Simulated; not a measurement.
## ScCu (space group Pm-3m, No. 221): the states at the Fermi level

Input

```yaml
crystal:
  lattice:
    - [3.256, 0.0, 0.0]
    - [0.0, 3.256, 0.0]
    - [0.0, 0.0, 3.256]
  atoms:
    - { symbol: Sc, position: [0.5, 0.5, 0.5] }
    - { symbol: Cu, position: [0.0, 0.0, 0.0] }
basis:
  ecutwfc: 420
kpoints:
  mp_grid: { grid: [12, 12, 12] }
hamiltonian:
  xc: pbe
  pseudopotentials: { kind: paw }
scf:
  occupations: { method: gaussian, width: 0.05 }
output:
  forces: true
  eigenvalues: true
  eigenstates:
    nscf_kmesh: { grid: [34, 34, 34] }
    top_band: c6
    de_dk: true
    localisation: true
  stress: true
checkpoint:
  write: ck
  compress: false
  write_wavefunctions: false
  write_every: 100000
```

Launched as:

```sh
dft run input.yaml --threads 1 --pin off --max-ram 3072MiB --backend cpu --events-out ev --progress --plain --runs-dir out
```

Level of theory: DFT PBE, scalar-relativistic, plane waves, PAW; levels and slopes on a dense k mesh at the converged density. No spin polarisation. The levels come from a k mesh of 34×34×34 points. Unrelaxed database geometry.

## 1. The sheets

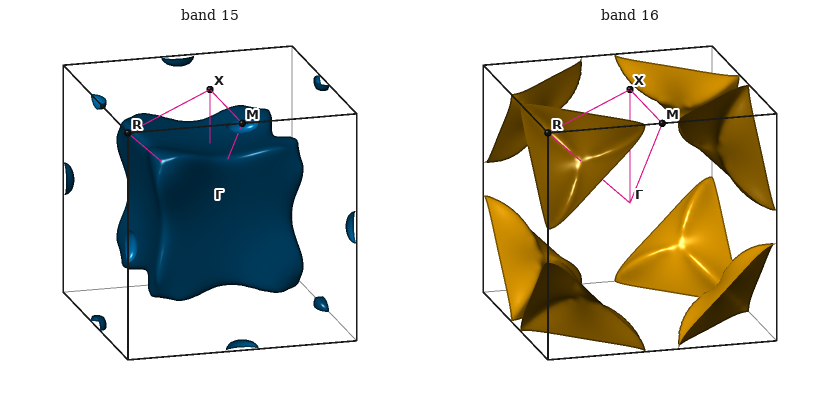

Fermi surface of this crystal. Each panel holds one band. The brighter face of a sheet looks towards empty states.

Q: Summarise the topology of this Fermi surface.

A: Two bands cross the Fermi level; this is a three-dimensional metal.

Band 15: one hole pocket centred at Γ (20 % of the zone) and three hole pockets centred at M (each 0.06 % of the zone).
Band 16: one electron pocket centred at R (20 % of the zone).
A pocket cut by a face of the zone is counted once with the part on the opposite face.

## 2. Weight on the atoms

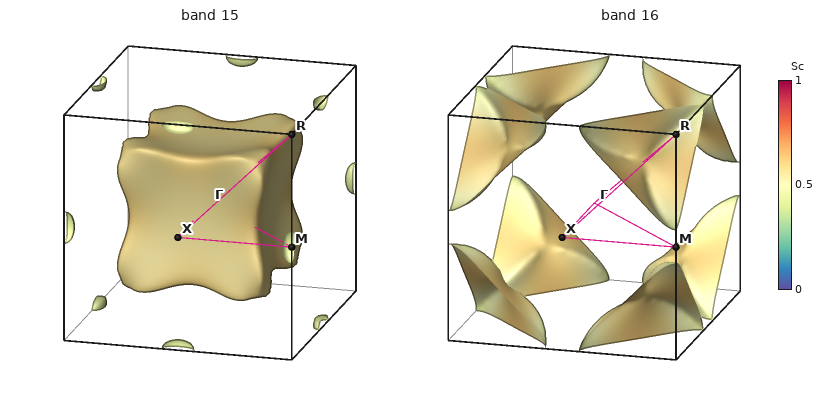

Fermi surface of this crystal, coloured by the weight of the states on Sc (Voronoi cells).

Q: How much Sc character do the sheets have, and what else?

A: Band 15 and band 16: Sc (56 %) and Cu (44 %).

## 3. Cuts and bands

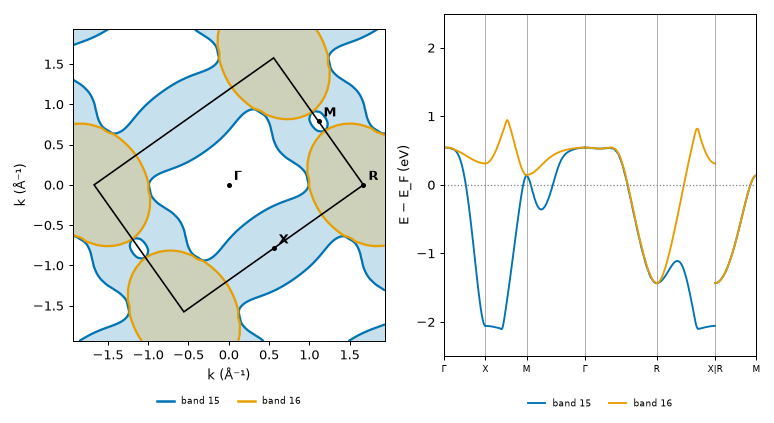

This crystal: cut through the Fermi surface in the plane through Γ, R and M, filled states shaded, and the bands that cross the Fermi level.

Q: For each band, read its level at the labelled points (eV from the Fermi level).

A:
```tsv
band	Γ	R	M	X
band 15	+0.54	−1.43	+0.14	−2.06
band 16	+0.54	−1.43	+0.14	+0.31
```

Negative values are filled states.

Necks and pockets thinner than about two mesh steps aren't resolved, so separate pockets may in truth be joined.

Cost: 55 s on 1 thread of Arm Neoverse N1, with other jobs on the host, peak memory 0.63 GiB.
